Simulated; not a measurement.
System: CaS, space group Fm-3m (No. 225).

Structure:
```yaml
crystal:
  lattice:
    - [0.00000, 2.59561, 2.59561]
    - [2.59561, 0.00000, 2.59561]
    - [2.59561, 2.59561, 0.00000]
  atoms:
    - { symbol: Ca, position: [0.00000, 0.00000, 0.00000] }
    - { symbol: S, position: [0.50000, 0.50000, 0.50000] }
```

Method: optical phonons of an insulator on the approach to the zone centre along x, y and z with the field of polar modes, imaginary frequencies are negative; plane waves with PAW datasets. Level: PBEsol, no spin polarisation.

wave cutoff 420 eV; k mesh 10×10×10; occupations fixed; pressure 25 GPa.

Describe the result: the polar optical modes, transverse and longitudinal, approaching the zone centre along x.

The transverse (TO, twofold) lines lie at 355.3 and the longitudinal (LO) ones at 442.4 cm⁻¹, the same along x, y and z by the cubic symmetry.

```json
{"at": "x", "frequency (cm⁻¹)": "355.3", "degeneracy": "2", "dipole strength ((D/Å)²/amu)": "14.5"}
{"at": "x", "frequency (cm⁻¹)": "442.4", "degeneracy": "1", "dipole strength ((D/Å)²/amu)": "7.25"}
```

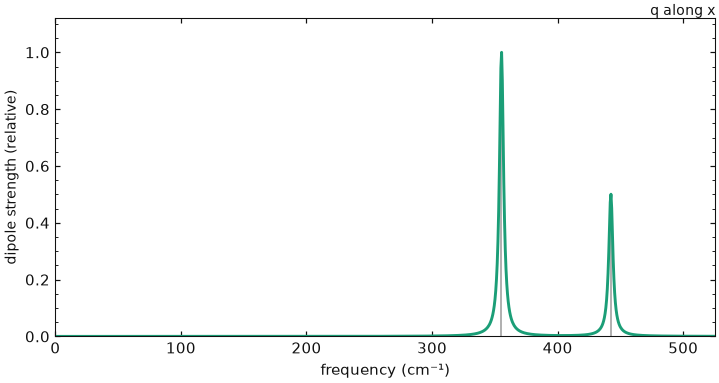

Lines are broadened by Lorentzians of 4 cm⁻¹ full width; the spectrum is scaled to its strongest line.

Run time: the PBEsol phonon run behind this took 71 s of wall time on one thread (processor not recorded). Launch command: `dft run input.yaml --threads 1 --pin off --max-ram 1228MiB --backend cpu --events-out ev --progress --plain --runs-dir out`. The program was a development build.
